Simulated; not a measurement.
A structure file:

```
CELL_PARAMETERS angstrom
3.17069 0.00000 0.00000
0.00000 4.49265 0.00000
0.00000 0.00000 13.45559
ATOMIC_POSITIONS crystal
Nb 0.50000 0.00000 0.83368
Mo 0.50000 0.00000 0.50325
W 0.00000 0.00000 0.66307
Nb 0.50000 0.50000 0.33368
Mo 0.50000 0.50000 0.00325
W 0.00000 0.50000 0.16307
Nb 0.00000 0.00000 0.33368
Mo 0.00000 0.00000 0.00325
W 0.50000 0.00000 0.16307
Nb 0.00000 0.50000 0.83368
Mo 0.00000 0.50000 0.50325
W 0.50000 0.50000 0.66307
```

**Work out the structure from the coordinates.**

The stoichiometry is NbMoW. The structure has Fmm2 (No. 42) symmetry and a face-centred orthorhombic lattice. The cell comprises 4 formula units: 4 Nb, 4 Mo, 4 W. Nb is linked to four Nb, two W and two Mo in a cubic arrangement (2.75 Å to Nb, 2.79 Å to W, 2.78 Å to Mo). Each Mo is bonded to four Mo, two W and two Nb in a cubic arrangement (2.75 Å to Mo, 2.67 Å to W, 2.78 Å to Nb). Each W atom is coordinated by four W, two Nb and two Mo in a cubic arrangement (2.75 Å to W, 2.79 Å to Nb, 2.67 Å to Mo). Some metal-metal contacts may not be counted. The bonds build a three-dimensional framework.

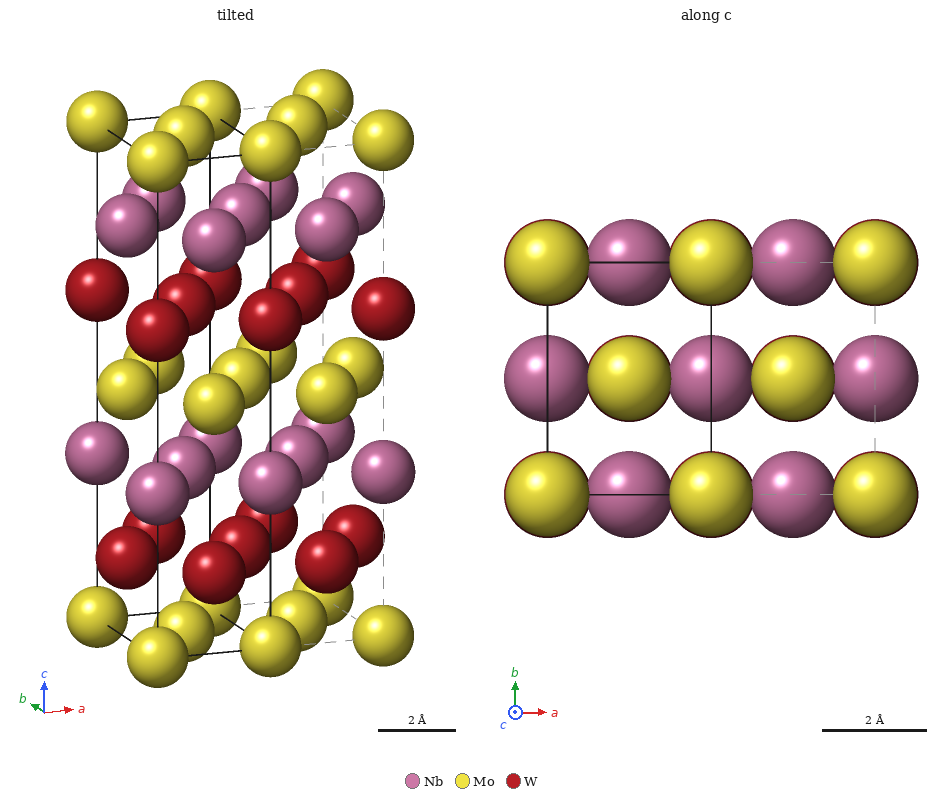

View slightly off an axis and along the c axis, drawn as a spheres-only model. A 2×1×1 array of cells is drawn; the conventional unit cell has the solid edges. Colours: niobium pink, molybdenum yellow, tungsten red.

The initial geometry was a structure listed in the Materials Project. Earlier steps of the study may have refined or changed the cell and positions. It was set up as input for a calculation with the program.

Cost: the PBE single point behind this (3 atoms in its input) lasted 0.07 s of wall time on one thread (processor not recorded). Launch command: `dft run input.yaml --threads 1 --pin off --max-ram 1331MiB --backend cpu --events-out ev --progress --plain --runs-dir out`. The program was a development build.
